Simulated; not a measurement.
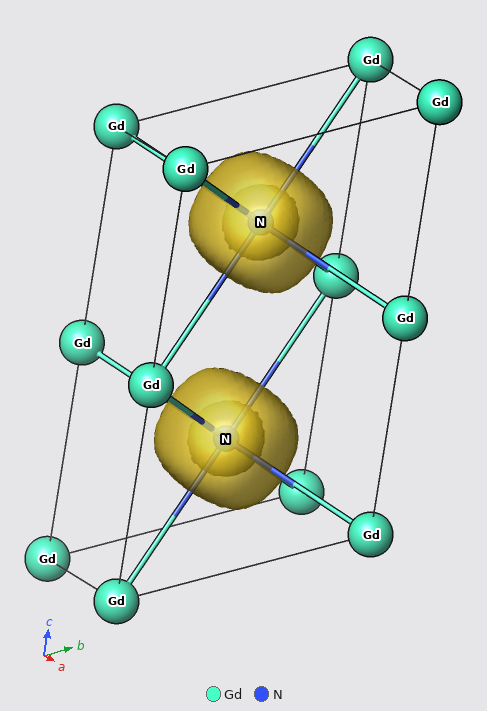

The picture shows: GdN. Isosurface of the electron localisation function at 0.75 (yellow), seen slightly off an axis. Only the valence region is drawn (cores and ρ < 0.01 e/Å³ removed). Sticks mark near contacts.

Space group Fm-3m; computed pressure about −8 GPa in this cell; computed without spin polarisation.

Theory: DFT, PBE, PAW, plane waves, scalar-relativistic.

What do the ELF domains correspond to?

At this value the surface marks out two regions wrapped around N (the valence shell of each), counted in one cell of 4 atoms. Any copies at cell faces, edges or corners count once. Profiles from the grid: Gd–N (2.50 Å): the ELF peaks at about 0.80 in the valence shell of N, 0.7 Å from its nucleus, and drops to about 0.15 between the two atoms; no localised pair shows between them.

Does the calculation make it a metal, or give it a gap?

It has no gap at the Fermi level in this calculation; for some compounds with open d or f shells that is a failure of the functional, or of the magnetic order tried, and not a property.

The run behind this (4 atoms in its input) took 2 min of wall time on 2 threads of AMD EPYC 7R43 (Zen 3), with a peak memory of 0.67 GiB. The command was `dft run input.yaml --threads 2 --pin off --max-ram 5120MiB --backend cpu --events-out ev --progress --plain --runs-dir out`. The host was shared with other jobs. The program was a development build.
